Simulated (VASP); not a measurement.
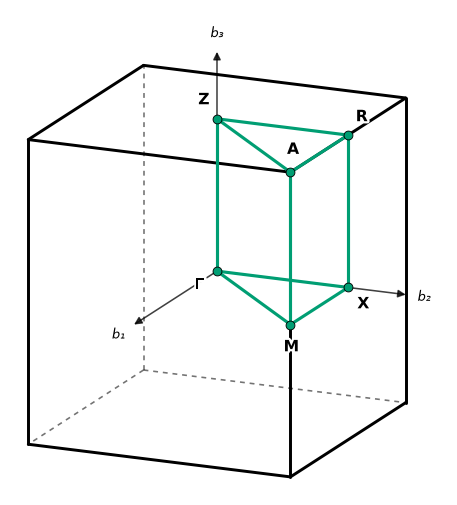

Crystal: Ba, a cell listed in the Materials Project, as set up for an electronic-structure calculation. The first Brillouin zone and its special points. Geometry calculated from the standardised cell; symmetry tolerance 0.002 Å.

Space group P4/mmm, No. 123; a = 4.000 Å, b = 4.000 Å, c = 3.606 Å, α = 90.00°, β = 90.00°, γ = 90.00°.

Labels and path follow the convention of Hinuma et al. (2017), as computed by seekpath; the arrows show the directions of the reciprocal primitive vectors b₁, b₂, b₃, in which coordinates are given; lengths include the factor 2π.

Q: List the special points with their coordinates and distances from Γ.

A:
```csv
point,k₁,k₂,k₃,length of k (1/Å)
Γ,0,0,0,0.000
Z,0,0,1/2,0.871
M,1/2,1/2,0,1.111
A,1/2,1/2,1/2,1.412
R,0,1/2,1/2,1.173
X,0,1/2,0,0.785
```

Q: What is the zone's volume?

A: (2π)³ over the primitive cell's volume of 57.68 Å³: 4.3 Å⁻³.

The PBE single point behind this needed 11 s on one MPI rank of Intel Xeon 6975P-C (Granite Rapids). Command: `mpirun -np 1 vasp_std > vasp.out`. The host was shared with other jobs.
